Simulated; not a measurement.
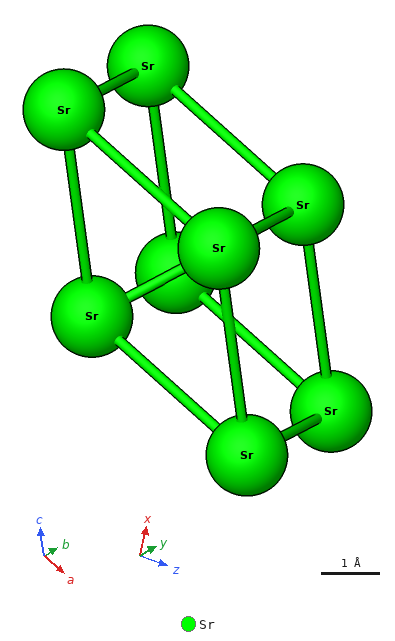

A scan of crystalline Sr (Im-3m): the cell is strained along z alone, with the atoms kept at their fractional coordinates. x, y and z are the Cartesian axes of the input. The picture shows the reference cell. Style: ball-and-stick. Shown: the cell of the calculation, slightly off an axis.

All numbers below come from DFT PBEsol, scalar-relativistic, plane waves, PAW. (plane-wave cutoff 420 eV; k-point mesh 14 × 14 × 14; occupations gaussian; smearing width 0.15 eV; no spin polarisation). Energies (free energies at the smearing named) are counted from the cell as listed in its source, which wasn't relaxed.

Input file:
```yaml
crystal:
  lattice:
    - [-2.425, 2.425, 2.425]
    - [2.425, -2.425, 2.425]
    - [2.425, 2.425, -2.425]
  atoms:
    - { symbol: Sr, position: [0.0, 0.0, 0.0] }
basis:
  ecutwfc: 420
kpoints:
  mp_grid: { grid: [14, 14, 14] }
hamiltonian:
  xc: pbesol
scf:
  occupations: { method: gaussian, width: 0.15 }
output:
  forces: true
  stress: true
  eigenvalues: true
  write_density: true
  write_potential: true
  elf: true
  volumetric_format: npy
```

Run as
```bash
dft run input.yaml --threads 1 --pin off --max-ram 2560MiB --backend cpu --events-out ev --progress --plain --runs-dir out
```

**Predict the energy profile (the strain: −0.0200, −0.0150, −0.0100, −0.0050, 0.0000, 0.0050, 0.0100, 0.0150, 0.0175, 0.0200).**

```tsv
strain	energy change (meV/atom)
−0.0200	−7.3
−0.0150	−5.6
−0.0100	−3.8
−0.0050	−2.0
0.0000	0.0
0.0050	2.0
0.0100	4.1
0.0150	6.3
0.0175	7.4
0.0200	8.5
```

Of the computed points the lowest is at the strain −0.02, −7.3 meV/atom. The energy is still falling at the end of the range, so the minimum along this coordinate lies there or beyond. At the ends of the scan the energy is −7.3 meV/atom (−0.02) and 8.5 meV/atom (0.02). The unrelaxed reference is under a pressure of −1.1 GPa, which tilts the curve. The distortion takes the space group from Im-3m to I4/mmm. At the strain −0.02 the cell of the drawing goes a 4.200 → 4.172 Å, b 4.200 → 4.172 Å, c 4.200 → 4.172 Å, α 109.5° → 108.9°, β 109.5° → 108.9°, γ 109.5° → 110.6°.

The computed profile:

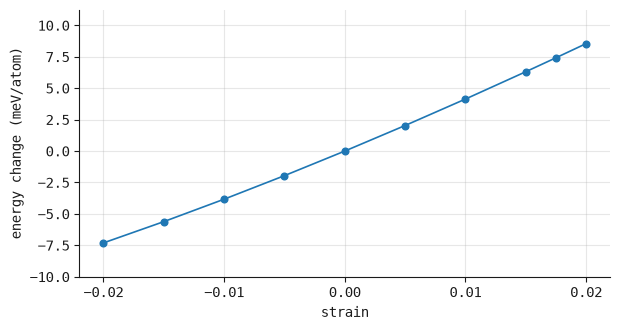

Time and hardware: 10 of the runs behind this (PBEsol single point) took 4.6 to 9.6 s of wall time each (median 6.7 s), on one thread of Arm Neoverse V1. The hosts were shared with other jobs. The program was a development build.
